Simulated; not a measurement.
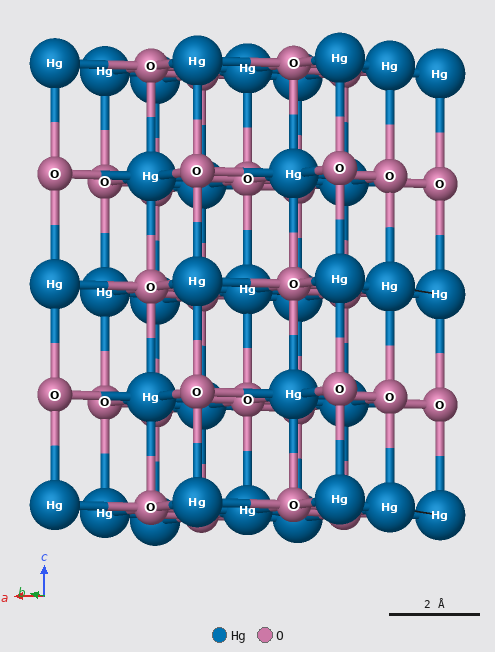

Reference structure: solid HgO (set up in I4/mmm). A ball-and-stick model of the cell of the calculation, repeated 2 × 2 × 2 with one cell outlined, seen from a free direction.

Computed with DFT PBEsol, scalar-relativistic, plane waves, PAW. Settings: plane-wave cutoff 420 eV; k-point mesh 12 × 12 × 8; occupations gaussian; smearing width 0.1 eV; no spin polarisation.

Change: Equal strain along all axes, −6.0 %, is applied. Symmetry leaves the atoms no freedom, so this is a single point.

Question: What does the calculation give for the changed structure?

Answer: Energy change: +248 meV per atom. The pressure goes from 0.0 to 39.9 GPa. The principal stresses (compression positive) are 37.1 GPa along c and 41.2 GPa across it. All forces vanish by symmetry. Both are metals. Some distances before and after: Hg–O 2.474 → 2.325 Å, Hg–O 2.390 → 2.246 Å. The space group stays I4/mmm (No. 139).

Drawn alike, the variant:

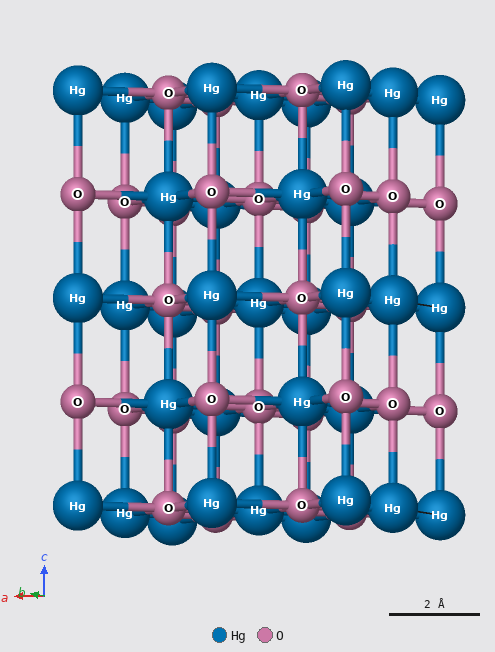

Time and hardware: of two of the runs behind this (PBEsol single point; inputs of 4 atoms), the shorter needed 7.4 s of wall time and the longer 11 s, on one thread (processor not recorded). The program was a development build.
